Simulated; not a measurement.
```yaml
crystal:
  lattice:
    - [0.00000, 3.48951, 3.48951]
    - [6.97903, 0.00000, 0.00000]
    - [0.00000, 3.48951, -3.48951]
  atoms:
    - { symbol: Ti, position: [0.00000, 0.00000, 0.27281] }
    - { symbol: Ti, position: [0.50000, 0.50000, 0.77281] }
    - { symbol: Ti, position: [0.00000, 0.50000, 0.77281] }
    - { symbol: Ti, position: [0.50000, 0.00000, 0.27281] }
    - { symbol: Ti, position: [0.25000, 0.27281, 0.47719] }
    - { symbol: Ti, position: [0.75000, 0.77281, 0.97719] }
    - { symbol: Ti, position: [0.25000, 0.22719, 0.97719] }
    - { symbol: Ti, position: [0.75000, 0.72719, 0.47719] }
    - { symbol: Co, position: [0.25000, 0.87500, 0.75000] }
    - { symbol: Co, position: [0.75000, 0.37500, 0.25000] }
    - { symbol: Co, position: [0.25000, 0.62500, 0.25000] }
    - { symbol: Co, position: [0.75000, 0.12500, 0.75000] }
```

Space group Ima2; not relaxed (largest force 0.8 eV/Å); spin-polarised.

Computed with DFT PBEsol, scalar-relativistic, plane waves, PAW.

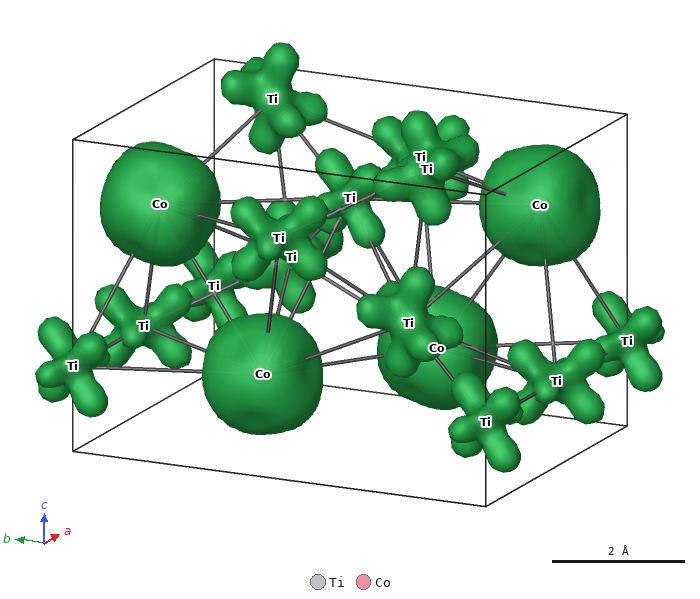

Ti2Co. Isosurface of the spin density (up minus down) at +0.03 e/Å³ (green), seen at an oblique angle. Sticks mark near contacts.

In a PAW calculation such maps are meaningful between the atoms, not at the nuclei.

Which atoms carry the moments, and with what signs?

The spin density sits on Co: +0.8 μB (×4) in one cell of 12 atoms, with smaller moments on other sites: Ti (up to +0.06 μB): parallel moments (a ferromagnetic arrangement) in this solution. The cell of the calculation (6 atoms) carries 1.8 μB of net spin moment.

The PBEsol single point behind this (6 atoms in its input) took 2.5 min (wall time) on 2 threads of Intel Xeon 6975P-C (Granite Rapids), with a peak memory of 1.8 GiB. Command: `dft run input.yaml --threads 2 --pin off --max-ram 5120MiB --backend cpu --events-out ev --progress --plain --runs-dir out`. The host was shared, and the program was a development build.
